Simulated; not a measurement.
Here is a crystal structure:

```cif
data_structure
_symmetry_space_group_name_H-M 'P 1'
_symmetry_Int_Tables_number 1
_cell_length_a 4.2959
_cell_length_b 4.2959
_cell_length_c 5.3657
_cell_angle_alpha 90.000
_cell_angle_beta 90.000
_cell_angle_gamma 120.000
_cell_volume 85.76
loop_
_atom_site_label
_atom_site_type_symbol
_atom_site_fract_x
_atom_site_fract_y
_atom_site_fract_z
_atom_site_occupancy
Sb1 Sb 0.33333 0.66667 0.25000 1
Sb2 Sb 0.66667 0.33333 0.75000 1
Pt1 Pt 0.00000 0.00000 0.00000 1
Pt2 Pt 0.00000 0.00000 0.50000 1
```

### Say what kind of structure these coordinates give.

Its composition is SbPt. The structure has P6_3/mmc (No. 194) symmetry and a primitive hexagonal lattice. The prototype is nickel arsenide (NiAs) type. Cell content 2 Sb, 2 Pt; Z = 2. The Sb atoms are each bonded to six Pt at 2.82 Å. Each Pt has six Sb and two Pt in a distorted cubic arrangement (2.82 Å to Sb, 2.68 Å to Pt). The bonds build a three-dimensional framework.

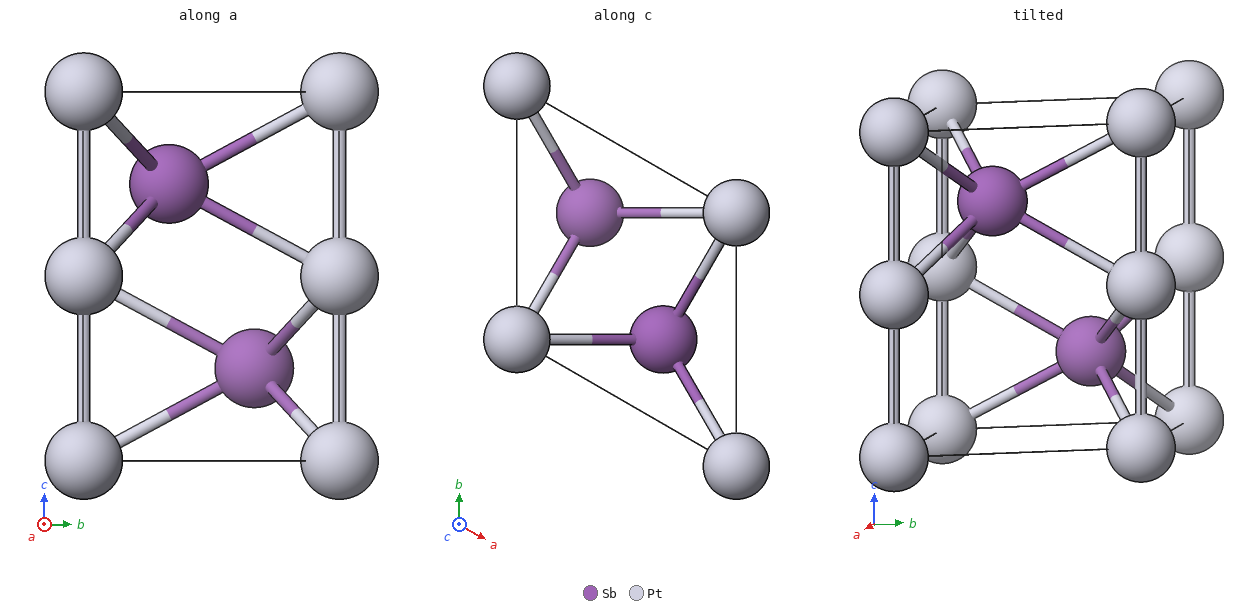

Ball-and-stick representation of a periodic structure, projected along the a axis, along the c axis and slightly off an axis. The lines enclose the conventional unit cell; boundary atoms appear with their images.

The model was built from a structure based on an entry of the Crystallography Open Database. It was relaxed with the program, DFT PBEsol, scalar-relativistic, plane waves, PAW under a constraint or pressure on the cell, so some stress remains.

At this level of theory the run's own cell isn't at rest (stretched, at -4 GPa), so its distances can differ from those at equilibrium, the more so the softer the solid.

Timing: the PBEsol cell relaxation behind this (4 atoms in its input) took 57 s of wall time on one thread of Intel Xeon 6975P-C (Granite Rapids), with a peak memory of 0.61 GiB. Launch command: `dft run input.yaml --threads 1 --pin off --max-ram 2560MiB --backend cpu --events-out ev --progress --plain --runs-dir out`. The host was shared, and the program was a development build.
